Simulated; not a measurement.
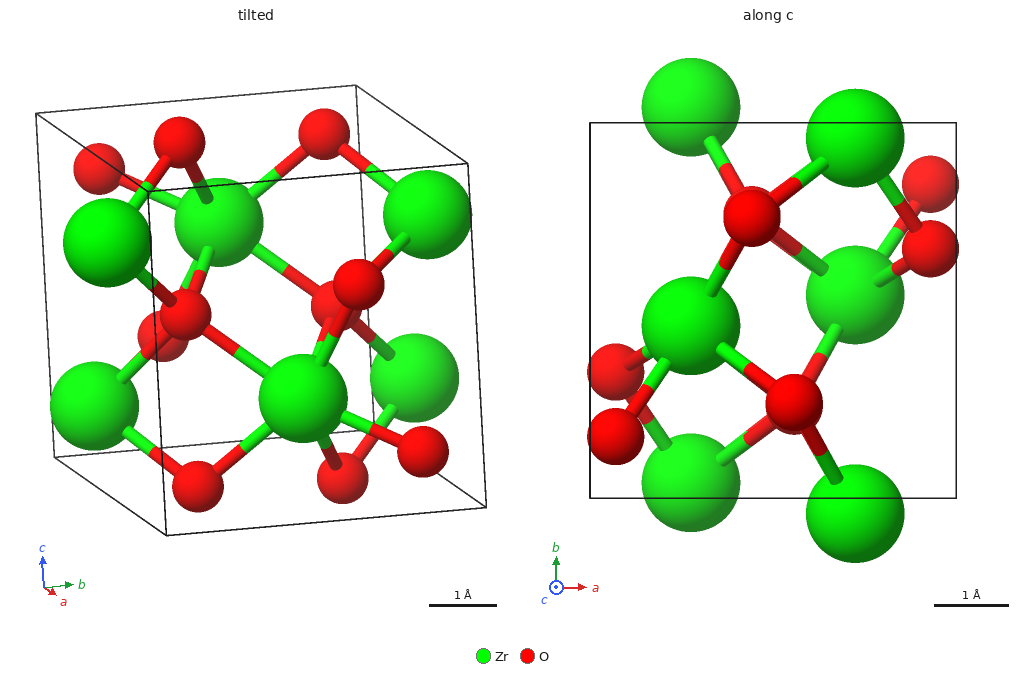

The image is a ball-and-stick drawing of a crystal, viewed slightly off an axis and along the c axis. The lines enclose the conventional unit cell; boundary atoms appear with their images. Cell: a = 5.08 Å, b = 5.14 Å, c = 5.24 Å, α = 90.00°, β = 99.23°, γ = 90.00°.

Provenance: a structure as deposited in the Crystallography Open Database, scaled to 96.2 % of the listed volume; not relaxed. It was the input of a calculation with the program.

**What is this?**

Formula: ZrO2. Its lattice is primitive monoclinic, its space group P2_1/c (No. 14). The cell has 12 atoms, namely 4 Zr, 8 O. Zr is linked to seven O at about 2.0 to 2.3 Å. O takes two kinds of site: 4e with three Zr at about 2.0 to 2.1 Å; 4e with four Zr at about 2.1 to 2.3 Å. Some metal-metal contacts may not be counted. The bonds build a three-dimensional framework.

Run with DFT, PAW plane waves, r2SCAN and these settings: a plane-wave cutoff of 500 eV, a 5×5×5 mesh of k-points, Fermi-Dirac smearing of 0.1 eV, no spin polarisation.

**Is it conducting or gapped at this level?**

An insulator at this level, with a gap of 4.33 eV on the k-mesh.

**Predict the Bader charges.**

Zr +2.68 e; O -1.37 to -1.31 e.

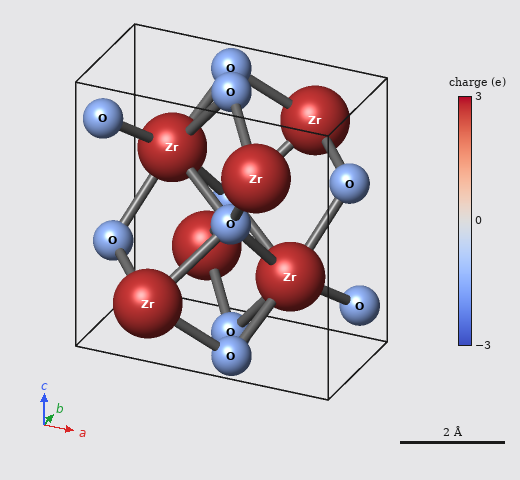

The atoms coloured by those charges. The run's cell of 12 atoms is drawn.

**Does this geometry sit at a stationary point of the energy?**

No. The largest force is 0.45 eV/Å, on Zr. The pressure is 11.8 GPa, so the cell would expand.

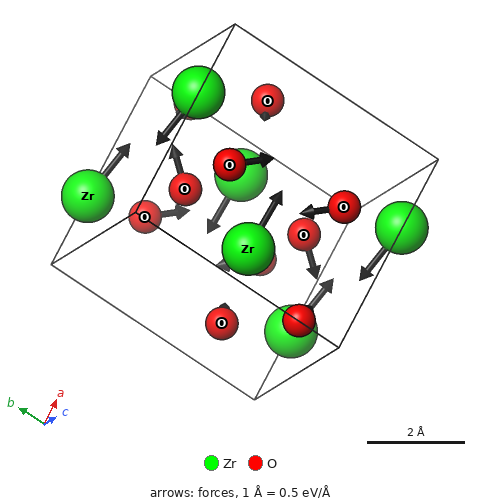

The forces as arrows. The run's cell of 12 atoms is drawn.

Time and hardware: the run behind this (12 atoms in its input) took 2.6 min (wall time) on one thread (processor not recorded). The program was a development build.
